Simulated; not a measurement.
## Geometry relaxation of Rh (part 1 of 2)

Rh (slab, 4 atoms in the cell), computed with DFT PBEsol, scalar-relativistic, plane waves, PAW, no spin polarisation.

The structure derives from an entry of the Crystallography Open Database. The input holds or restrains some coordinates. It belongs to a series of runs on one base structure; here: clean slab, lower half held. Figures and captions count atoms from 1; the log counts them from 0 in places.

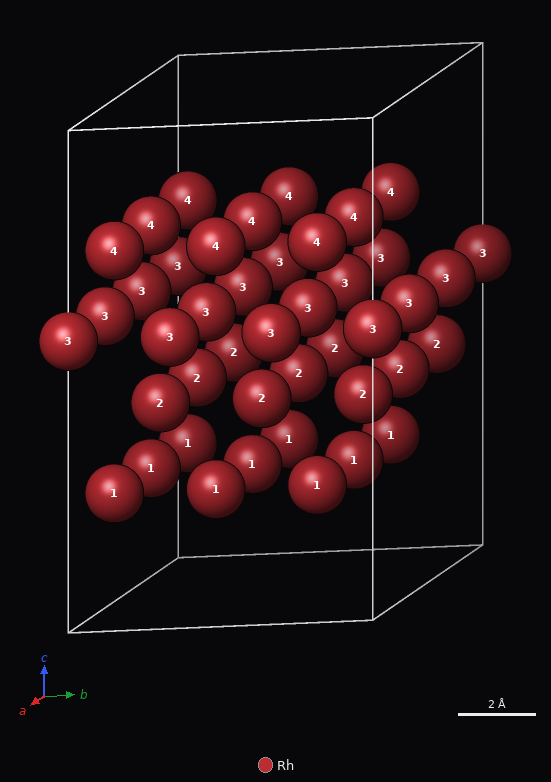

Fig. 1: The structure as given in the input (spheres-only view of the 3 × 3 repeat of the cell, with the vacuum cut short, seen slightly off an axis; atoms are numbered from 1 in the order of the input). An atom can appear more than once, as a periodic image.

Input
```yaml
crystal:
  lattice:
    - [2.6728587958, 0.0, 0.0]
    - [-1.3364293979, 2.3147636179, 0.0]
    - [0.0, 0.0, 23.5471402043]
  atoms:
    - { symbol: Rh, position: [0.6666666667, 0.3333333333, 0.360978018] }
    - { symbol: Rh, position: [0.3333333333, 0.6666666667, 0.4536593393] }
    - { symbol: Rh, position: [0.0, 0.0, 0.5463406607] }
    - { symbol: Rh, position: [0.6666666667, 0.3333333333, 0.639021982] }
basis:
  ecutwfc: 420
kpoints:
  mp_grid: { grid: [12, 12, 1] }
hamiltonian:
  xc: pbesol
scf:
  occupations: { method: gaussian, width: 0.1 }
output:
  forces: true
  eigenvalues: true
  write_density: true
  write_potential: true
  elf: true
  volumetric_format: npy
relax:
  adjacent_minimum: "off"
  f_tol: 0.03
  max_steps: 70
  constraints: [{ sites: [0, 1] }]
efield:
  axis: 3
  dipole_correction: true
  ramp_width: 0.04
```

Machine: 2 threads of Arm Neoverse V1, 24 GiB of memory available, shared host.

Launch command:
```bash
dft run input.yaml --threads 2 --pin off --max-ram 5120MiB --backend cpu --events-out ev --progress --plain --runs-dir out
```

Output
```
Engine: dft, aarch64-unknown-linux-gnu
Pseudopotentials: kind: paw
Pseudopotential: Rh, paw, valence charge 17, recommended cutoff 420 eV (normal), Rh.paw
Functional definition: PBEsol
  exchange = pbesol_x
  correlation = pbesol_c
Crystal: 4 atoms, lattice volume = 145.687 Å³
Basis set: ecut = 420 eV, 2905 PW (Γ), exchange–correlation on 36×36×320 points (8 copies of the dense FFT grid, shifted against one another)
Bands: 41, of which v1, the nominal top of the filled ones, is band 34 counted from 1 (33 counted from 0)
Symmetry: 6 space group operations
k-points: 19 of 144 (time reversal used)
Non-local potential: Rh, projectors of the file, l = 0: 3, l = 1: 2, l = 2: 2, l = 3: 1
PAW form: soft (Blöchl's): semilocal exchange-correlation on the pseudo side does not see the compensation charge
PAW frozen core: Rh, regenerated for the run's functional, and the local potential with it (the file was generated under x = pbe(κ = 0.804, μ = 0.2195149727645171), c = pbe(β = 0.06672455060314922))
PAW one-centre angular grid: Rh, 590 points (default); XC on 64 Gauss nodes
Initial density: superposition of atomic densities (neutral atoms: chi_scale 0, normalization atom), corrected by the library's trained network
Initial wavefunctions: pseudopotential atomic-orbital guess
Functional: x = pbesol(κ = 0.804, μ = 0.12345679012345678), c = pbesol(β = 0.046)
SCF iter   1: F=—  HF=-25353.107860 eV  |F-HF|=—  |Δ(HF+E_count)|=         —  Δρ=6.99e-3  dr2=5.78e-2  ethr=1.77e-3  p=-0.000 e·Å  D=-1.58e-13 V/Å  ΔV_dip=0.00 eV  dr2_dipole=1.41e-6  V_vac-E_F(+/−)=5.01/5.01 eV  ⟨swp⟩=8.6  Hψ=3818  notcnv=0  defer=3
efield: sawtooth ramp at fractional position 0.9800 (placed from the atoms, in the widest stretch of the axis that holds none; the zero of the levels goes with the place), width 0.0400; the density the first Hamiltonian is built on has a dipole p = -0.000 e·Å; the dipole correction subtracts the counter field D = -1.58e-13 V/Å, which shifts the + side's vacuum level by +0.00 eV against the − side's; the planar-averaged density in the ramp window peaks in size at 4.8e-6 e/Å³
preconditioner: auto → LDOS  [metal: Δε(μ)=0.015 eV  Ē_g=5.709 eV  σ=0.100 eV  W_gap=0.08  n_scr=18 (ndim 8)  ℏωp=18.5 eV  f_vac=0.573  D(μ)=5.83/eV (n_scr^D=20)  β→1.0]
SCF iter   2: F=—  HF=-25353.112379 eV  |F-HF|=—  |Δ(HF+E_count)|=   4.52e-3  Δρ=7.44e-3  dr2=8.07e-2  ethr=8.49e-5  p=-0.000 e·Å  D=-3.46e-5 V/Å  ΔV_dip=0.00 eV  dr2_dipole=2.16e-6  V_vac-E_F(+/−)=5.33/5.33 eV  ⟨swp⟩=3.1  Hψ=1889  notcnv=0  defer=12
SCF iter   3: F=—  HF=-25353.092652 eV  |F-HF|=—  |Δ(HF+E_count)|=   1.97e-2  Δρ=8.48e-4  dr2=1.41e-3  ethr=8.49e-5  p=-0.000 e·Å  D=-1.74e-5 V/Å  ΔV_dip=0.00 eV  dr2_dipole=3.10e-7  V_vac-E_F(+/−)=5.32/5.31 eV  ⟨swp⟩=2.3  Hψ=1502  notcnv=0  defer=12
SCF iter   4: F=—  HF=-25353.092285 eV  |F-HF|=—  |Δ(HF+E_count)|=   3.67e-4  Δρ=3.66e-4  dr2=3.77e-4  ethr=2.08e-6  p=-0.000 e·Å  D=-8.35e-6 V/Å  ΔV_dip=0.00 eV  dr2_dipole=1.25e-8  V_vac-E_F(+/−)=5.30/5.30 eV  ⟨swp⟩=3.4  Hψ=1770  notcnv=0  defer=12
SCF iter   5: F=—  HF=-25353.092226 eV  |F-HF|=—  |Δ(HF+E_count)|=   5.86e-5  Δρ=1.02e-4  dr2=2.69e-5  ethr=5.55e-7  p=-0.000 e·Å  D=-5.02e-6 V/Å  ΔV_dip=0.00 eV  dr2_dipole=1.32e-9  V_vac-E_F(+/−)=5.30/5.30 eV  ⟨swp⟩=2.1  Hψ=985  notcnv=0  defer=12
SCF iter   6: F=-25353.092225 eV  HF=-25353.092225 eV  |F-HF|=8.59e-8  |Δ(HF+E_count)|=   1.02e-6  Δρ=1.79e-5  dr2=6.18e-7  ethr=3.31e-8  p=-0.000 e·Å  D=-2.47e-6 V/Å  ΔV_dip=0.00 eV  dr2_dipole=2.61e-10  V_vac-E_F(+/−)=5.30/5.30 eV  ⟨swp⟩=19.9  Hψ=8267  notcnv=0
SCF 1 converged in 6 iterations: F = -25353.092225 eV  dr2 = 6.18e-7
  Residual-converged pass: ⟨swp⟩=1.1  Hψ=857  notcnv=0  max |occ|·‖R‖ = 7.1e-9 eV (tolerance 1.0e-8 eV)  dr2=6.18e-7  dr2_onsite=2.62e-8  max |Δocc| = 8.1e-11
  greatest PAW one-centre occupation: 1.000 electrons in one spin orbital (limit 2), on the Rh atom at site 1 (counted from 0), in its partial waves of l = 0
relax step   1: F+E_penalty+E_count = -25353.09222522 eV  Δ(F+E_penalty+E_count) = +0.000e0 eV  max|allowed force component| = 3.205e-1 eV/Å  Δτ_max = 0.0000 Å  (6 SCF iters, dr2 threshold 2.25e-5 eV, accepted)
Initial density: handed on by an earlier stage of this run
Initial wavefunctions: those handed on with the density
iter 1 solved again at ethr=2.37e-3 eV; its pass at ethr=3.10e-3 eV (dr2=1.61e0 eV) is discarded
SCF iter   1: F=—  HF=-25353.133720 eV  |F-HF|=—  |Δ(HF+E_count)|=         —  Δρ=1.53e-2  dr2=1.59e0  ethr=2.37e-3  p=-0.000 e·Å  D=-1.77e-6 V/Å  ΔV_dip=0.00 eV  dr2_dipole=5.72e-1  V_vac-E_F(+/−)=5.28/5.28 eV  ⟨swp⟩=1.0  Hψ=2978  notcnv=0  defer=3
efield: sawtooth ramp at fractional position 0.9800 (handed on by an earlier solve), width 0.0400; the density the first Hamiltonian is built on has a dipole p = -0.000 e·Å; the dipole correction subtracts the counter field D = -1.77e-6 V/Å, which shifts the + side's vacuum level by +0.00 eV against the − side's; the planar-averaged density in the ramp window peaks in size at 1.2e-5 e/Å³
preconditioner: auto → LDOS  [metal: Δε(μ)=0.057 eV  Ē_g=5.828 eV  σ=0.100 eV  W_gap=0.31  n_scr=18 (ndim 8)  ℏωp=18.5 eV  f_vac=0.577  D(μ)=5.29/eV (n_scr^D=18)  β→1.0]
SCF iter   2: F=—  HF=-25353.115109 eV  |F-HF|=—  |Δ(HF+E_count)|=   1.86e-2  Δρ=8.75e-3  dr2=1.64e-1  ethr=2.34e-3  p=-0.001 e·Å  D=-1.26e-3 V/Å  ΔV_dip=0.03 eV  dr2_dipole=2.32e-2  V_vac-E_F(+/−)=5.35/5.32 eV  ⟨swp⟩=2.0  Hψ=876  notcnv=0  defer=3
SCF iter   3: F=—  HF=-25353.099714 eV  |F-HF|=—  |Δ(HF+E_count)|=   1.54e-2  Δρ=2.17e-3  dr2=6.33e-3  ethr=2.41e-4  p=0.003 e·Å  D=3.21e-3 V/Å  ΔV_dip=-0.08 eV  dr2_dipole=6.93e-4  V_vac-E_F(+/−)=5.21/5.29 eV  ⟨swp⟩=2.0  Hψ=1220  notcnv=0  defer=9
SCF iter   4: F=—  HF=-25353.099187 eV  |F-HF|=—  |Δ(HF+E_count)|=   5.27e-4  Δρ=3.80e-4  dr2=1.44e-4  ethr=9.31e-6  p=0.001 e·Å  D=1.46e-3 V/Å  ΔV_dip=-0.03 eV  dr2_dipole=1.52e-7  V_vac-E_F(+/−)=5.26/5.30 eV  ⟨swp⟩=2.3  Hψ=1224  notcnv=0  defer=10
SCF iter   5: F=—  HF=-25353.099275 eV  |F-HF|=—  |Δ(HF+E_count)|=   8.75e-5  Δρ=1.37e-4  dr2=4.35e-5  ethr=2.12e-7  p=0.001 e·Å  D=1.18e-3 V/Å  ΔV_dip=-0.03 eV  dr2_dipole=8.52e-7  V_vac-E_F(+/−)=5.26/5.29 eV  ⟨swp⟩=2.8  Hψ=1514  notcnv=0  defer=10
SCF iter   6: F=—  HF=-25353.099285 eV  |F-HF|=—  |Δ(HF+E_count)|=   9.60e-6  Δρ=5.83e-5  dr2=6.96e-6  ethr=6.39e-8  p=0.001 e·Å  D=1.15e-3 V/Å  ΔV_dip=-0.03 eV  dr2_dipole=2.96e-7  V_vac-E_F(+/−)=5.26/5.29 eV  ⟨swp⟩=2.5  Hψ=1235  notcnv=0  defer=10
SCF iter   7: F=-25353.099285 eV  HF=-25353.099285 eV  |F-HF|=3.91e-9  |Δ(HF+E_count)|=   9.30e-7  Δρ=1.97e-5  dr2=8.40e-7  ethr=9.44e-9  p=0.001 e·Å  D=1.10e-3 V/Å  ΔV_dip=-0.03 eV  dr2_dipole=2.66e-7  V_vac-E_F(+/−)=5.27/5.29 eV  ⟨swp⟩=19.6  Hψ=7651  notcnv=0
SCF 2 converged in 7 iterations: F = -25353.099285 eV  dr2 = 8.40e-7
  greatest PAW one-centre occupation: 1.000 electrons in one spin orbital (limit 2), on the Rh atom at site 2 (counted from 0), in its partial waves of l = 0
relax step   2: F+E_penalty+E_count = -25353.09928545 eV  Δ(F+E_penalty+E_count) = -7.060e-3 eV  max|allowed force component| = 2.671e-1 eV/Å  Δτ_max = 0.1235 Å  (7 SCF iters, dr2 threshold 6.42e-6 eV, accepted)
iter 1 solved again at ethr=2.60e-4 eV; its pass at ethr=3.10e-3 eV (dr2=1.77e-1 eV) is discarded
SCF iter   1: F=—  HF=-25353.110223 eV  |F-HF|=—  |Δ(HF+E_count)|=         —  Δρ=5.54e-3  dr2=1.84e-1  ethr=2.60e-4  p=0.001 e·Å  D=1.10e-3 V/Å  ΔV_dip=-0.03 eV  dr2_dipole=6.66e-2  V_vac-E_F(+/−)=5.27/5.30 eV  ⟨swp⟩=1.2  Hψ=2311  notcnv=0  defer=11
efield: sawtooth ramp at fractional position 0.9800 (handed on by an earlier solve), width 0.0400; the density the first Hamiltonian is built on has a dipole p = 0.001 e·Å; the dipole correction subtracts the counter field D = 1.10e-3 V/Å, which shifts the + side's vacuum level by -0.03 eV against the − side's; the planar-averaged density in the ramp window peaks in size at 4.3e-6 e/Å³
preconditioner: auto → LDOS  [metal: Δε(μ)=0.037 eV  Ē_g=5.782 eV  σ=0.100 eV  W_gap=0.20  n_scr=18 (ndim 8)  ℏωp=18.5 eV  f_vac=0.576  D(μ)=5.55/eV (n_scr^D=18)  β→1.0]
SCF iter   2: F=—  HF=-25353.107472 eV  |F-HF|=—  |Δ(HF+E_count)|=   2.75e-3  Δρ=2.43e-3  dr2=6.44e-3  ethr=2.60e-4  p=0.001 e·Å  D=9.74e-4 V/Å  ΔV_dip=-0.02 eV  dr2_dipole=5.66e-5  V_vac-E_F(+/−)=5.27/5.29 eV  ⟨swp⟩=1.6  Hψ=834  notcnv=0  defer=11
SCF iter   3: F=—  HF=-25353.105966 eV  |F-HF|=—  |Δ(HF+E_count)|=   1.51e-3  Δρ=1.17e-3  dr2=2.95e-3  ethr=9.47e-6  p=-0.000 e·Å  D=-9.55e-5 V/Å  ΔV_dip=0.00 eV  dr2_dipole=4.44e-4  V_vac-E_F(+/−)=5.30/5.30 eV  ⟨swp⟩=3.1  Hψ=1625  notcnv=0  defer=11
SCF iter   4: F=—  HF=-25353.105463 eV  |F-HF|=—  |Δ(HF+E_count)|=   5.03e-4  Δρ=1.93e-4  dr2=1.27e-4  ethr=4.33e-6  p=0.000 e·Å  D=4.71e-4 V/Å  ΔV_dip=-0.01 eV  dr2_dipole=2.19e-5  V_vac-E_F(+/−)=5.28/5.29 eV  ⟨swp⟩=2.0  Hψ=1113  notcnv=0  defer=11
SCF iter   5: F=—  HF=-25353.105457 eV  |F-HF|=—  |Δ(HF+E_count)|=   6.24e-6  Δρ=5.91e-5  dr2=1.82e-5  ethr=1.86e-7  p=0.000 e·Å  D=5.29e-4 V/Å  ΔV_dip=-0.01 eV  dr2_dipole=5.31e-6  V_vac-E_F(+/−)=5.28/5.29 eV  ⟨swp⟩=3.1  Hψ=1392  notcnv=0  defer=11
SCF iter   6: F=-25353.105462 eV  HF=-25353.105462 eV  |F-HF|=2.83e-7  |Δ(HF+E_count)|=   4.75e-6  Δρ=2.16e-5  dr2=1.25e-6  ethr=6.56e-9  p=0.000 e·Å  D=5.44e-4 V/Å  ΔV_dip=-0.01 eV  dr2_dipole=1.71e-7  V_vac-E_F(+/−)=5.28/5.29 eV  ⟨swp⟩=20.1  Hψ=7728  notcnv=0
SCF 3 converged in 6 iterations: F = -25353.105462 eV  dr2 = 1.25e-6
relax step   3: F+E_penalty+E_count = -25353.10546228 eV  Δ(F+E_penalty+E_count) = -6.177e-3 eV  max|allowed force component| = 1.162e-2 eV/Å  Δτ_max = 0.0475 Å  (6 SCF iters, dr2 threshold 4.46e-6 eV, accepted)
iter 1 solved again at ethr=1.81e-9 eV; its pass at ethr=3.10e-3 eV (dr2=1.23e-6 eV) is discarded
SCF iter   1: F=—  HF=-25353.105472 eV  |F-HF|=—  |Δ(HF+E_count)|=         —  Δρ=2.16e-5  dr2=1.23e-6  ethr=1.81e-9  p=0.000 e·Å  D=5.44e-4 V/Å  ΔV_dip=-0.01 eV  dr2_dipole=1.59e-7  V_vac-E_F(+/−)=5.28/5.29 eV  ⟨swp⟩=1.0  Hψ=2014  notcnv=0
efield: sawtooth ramp at fractional position 0.9800 (handed on by an earlier solve), width 0.0400; the density the first Hamiltonian is built on has a dipole p = 0.000 e·Å; the dipole correction subtracts the counter field D = 5.44e-4 V/Å, which shifts the + side's vacuum level by -0.01 eV against the − side's; the planar-averaged density in the ramp window peaks in size at 4.4e-6 e/Å³
preconditioner: auto → LDOS  [metal: Δε(μ)=0.043 eV  Ē_g=5.781 eV  σ=0.100 eV  W_gap=0.24  n_scr=18 (ndim 8)  ℏωp=18.5 eV  f_vac=0.576  D(μ)=5.60/eV (n_scr^D=18)  β→1.0]
SCF iter   2: F=—  HF=-25353.105463 eV  |F-HF|=—  |Δ(HF+E_count)|=   8.27e-6  Δρ=1.54e-5  dr2=8.14e-7  ethr=1.81e-9  p=0.000 e·Å  D=5.74e-4 V/Å  ΔV_dip=-0.01 eV  dr2_dipole=4.42e-8  V_vac-E_F(+/−)=5.28/5.29 eV  ⟨swp⟩=2.0  Hψ=1132  notcnv=0
SCF iter   3: F=—  HF=-25353.105463 eV  |F-HF|=—  |Δ(HF+E_count)|=   1.41e-7  Δρ=5.85e-6  dr2=1.22e-7  ethr=1.20e-9  p=0.000 e·Å  D=5.74e-4 V/Å  ΔV_dip=-0.01 eV  dr2_dipole=1.41e-8  V_vac-E_F(+/−)=5.28/5.29 eV  ⟨swp⟩=2.0  Hψ=1114  notcnv=0
SCF iter   4: F=-25353.105463 eV  HF=-25353.105463 eV  |F-HF|=1.08e-8  |Δ(HF+E_count)|=   8.93e-8  Δρ=1.72e-6  dr2=6.64e-9  ethr=1.47e-10  p=0.000 e·Å  D=5.82e-4 V/Å  ΔV_dip=-0.01 eV  dr2_dipole=2.02e-10  V_vac-E_F(+/−)=5.28/5.29 eV  ⟨swp⟩=13.4  Hψ=6272  notcnv=0
SCF 4 converged in 4 iterations: F = -25353.105463 eV  dr2 = 6.64e-9
relax step   4: F+E_penalty+E_count = -25353.10546346 eV  Δ(F+E_penalty+E_count) = -1.176e-6 eV  max|allowed force component| = 1.165e-2 eV/Å  Δτ_max = 0.0000 Å  (4 SCF iters, accepted)
```

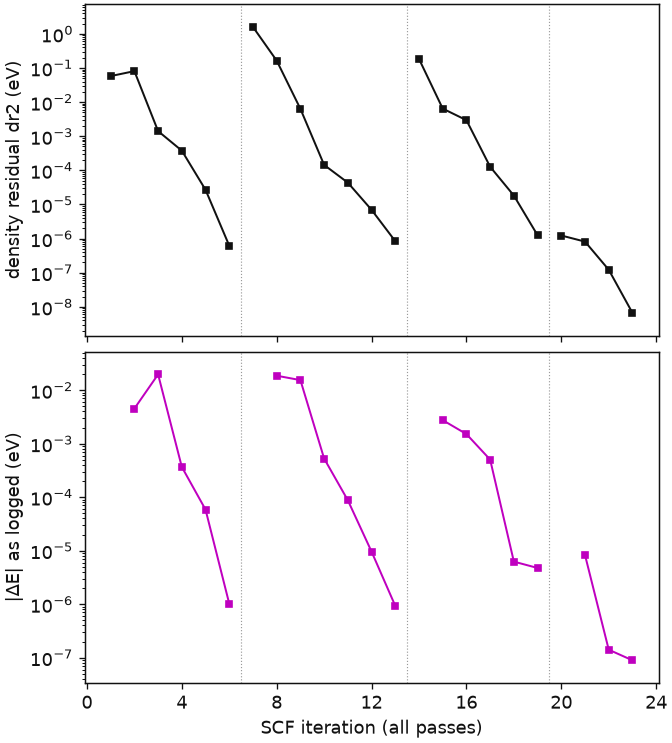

Fig. 2: Convergence of the self-consistent field: density residual dr2 and size of the energy change against the SCF iteration. The dotted lines part the SCF passes of the relaxation: geometry steps, rejected trials and re-solves on a re-selected basis. The passes take 6, 7, 6 and 4 iterations.
